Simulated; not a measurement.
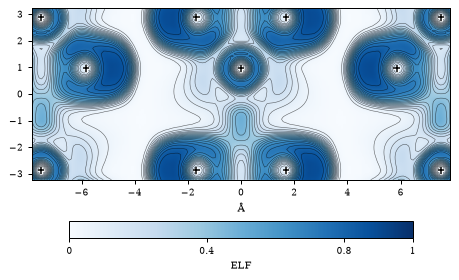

The electron localisation function on a plane through atoms (crosses mark nuclei in the plane).

Computed with an electronic-structure code, DFT PBE, scalar-relativistic, plane waves, PAW.

Candidates:
A. WSe2, a = 3.32 Å, b = 3.32 Å, c = 15.04 Å, α = 90.00°, β = 90.00°, γ = 120.00°. Space group P6₃/mmc; a cell that goes back to a database of computed crystals (as listed there, or changed since), not necessarily the ambient phase.
B. Sn16Se15 (cell with a defect), a = 10.50 Å, b = 10.50 Å, c = 10.50 Å, α = 109.47°, β = 109.47°, γ = 109.47°. 
C. TaN, a = 6.25 Å, b = 6.25 Å, c = 6.25 Å, α = 60.00°, β = 60.00°, γ = 60.00°. Space group Fm-3m.

**Which system is this?**

Candidate A: WSe2 on the (110) plane of the conventional cell, which holds W and Se. W–Se (2.55 Å): the ELF is about 0.55 at the midpoint.

Run times: 3 timed runs behind this (inputs of 6 to 31 atoms) took 10 s to 18 min of wall time each, on 2 to 4 threads of Arm Neoverse V1. The hosts were shared, so the times are rough. The program was a development build.
